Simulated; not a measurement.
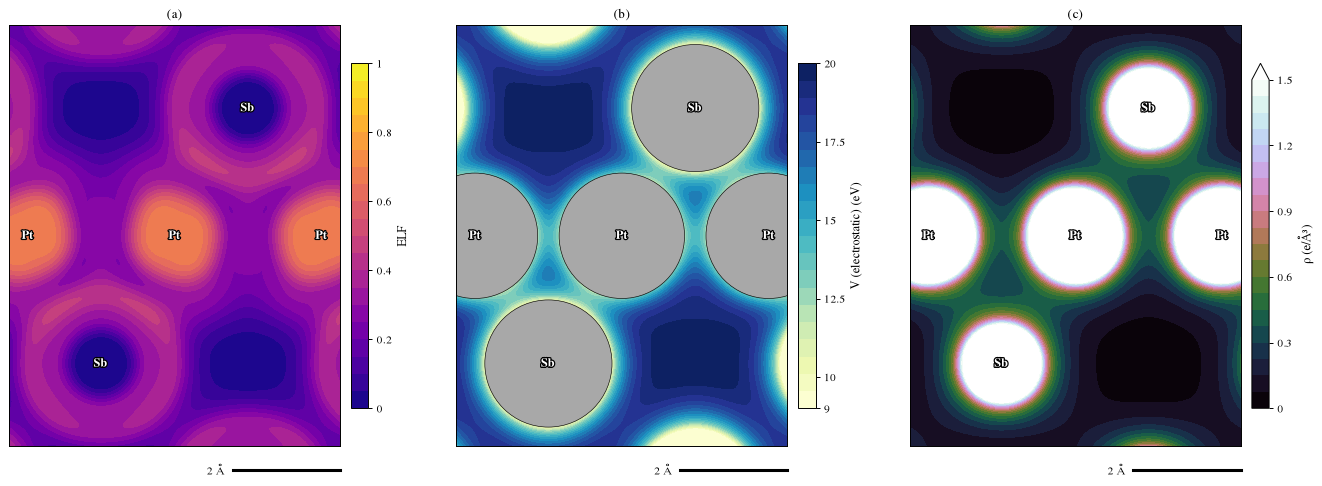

The picture shows: SbPt. (a) ELF; (b) electrostatic potential energy of an electron; (c) valence pseudo-density on the (110) plane of the conventional cell. Grey discs cover the atomic cores in the potential map.

Space group P6₃/mmc; computed pressure about 6 GPa in this cell.

All numbers below come from DFT, PAW plane waves, r2SCAN.

The density is the valence pseudo-density of a PAW calculation; it isn't the true density close to the nuclei.

```cif
data_structure
_symmetry_space_group_name_H-M 'P 1'
_symmetry_Int_Tables_number 1
_cell_length_a 4.1205
_cell_length_b 4.1205
_cell_length_c 5.4707
_cell_angle_alpha 90.000
_cell_angle_beta 90.000
_cell_angle_gamma 120.000
_cell_volume 80.44
loop_
_atom_site_label
_atom_site_type_symbol
_atom_site_fract_x
_atom_site_fract_y
_atom_site_fract_z
_atom_site_occupancy
Pt1 Pt 0.00000 0.00000 0.00000 1
Pt2 Pt 0.00000 0.00000 0.50000 1
Sb1 Sb 0.33333 0.66667 0.25000 1
Sb2 Sb 0.66667 0.33333 0.75000 1
```

### Read the bonding off the picture.

The plane passes through Pt and Sb nuclei.
Pt–Pt (2.74 Å): ρ at the midpoint is about 0.4 e/Å³; the ELF is about 0.30 at the midpoint: no localised pair shows between them.
Sb–Pt (2.74 Å): ρ is about 0.41 e/Å³ halfway; the ELF is about 0.45 at the midpoint.
Between the atoms the lowest density in this plane is 0.03 e/Å³.
The features right at Pt lie inside the PAW spheres, where the map follows smoothed inner orbitals and isn't to be read closely.
Outside the cores the potential energy rises away from the atoms and is highest about 2.3 Å from the nearest atoms; its zero is arbitrary.

### Which way does charge flow, and how much by Bader's partition?

Electrons move from Sb towards Pt. Bader charges: Pt −0.73 and Sb +0.73 e.

Cost: the run behind this (4 atoms in its input) needed 32 s on one thread (processor not recorded). The command was `dft run input.yaml --threads 1 --pin off --max-ram 2560MiB --backend cpu --events-out ev --progress --plain --runs-dir out`. The program was a development build.
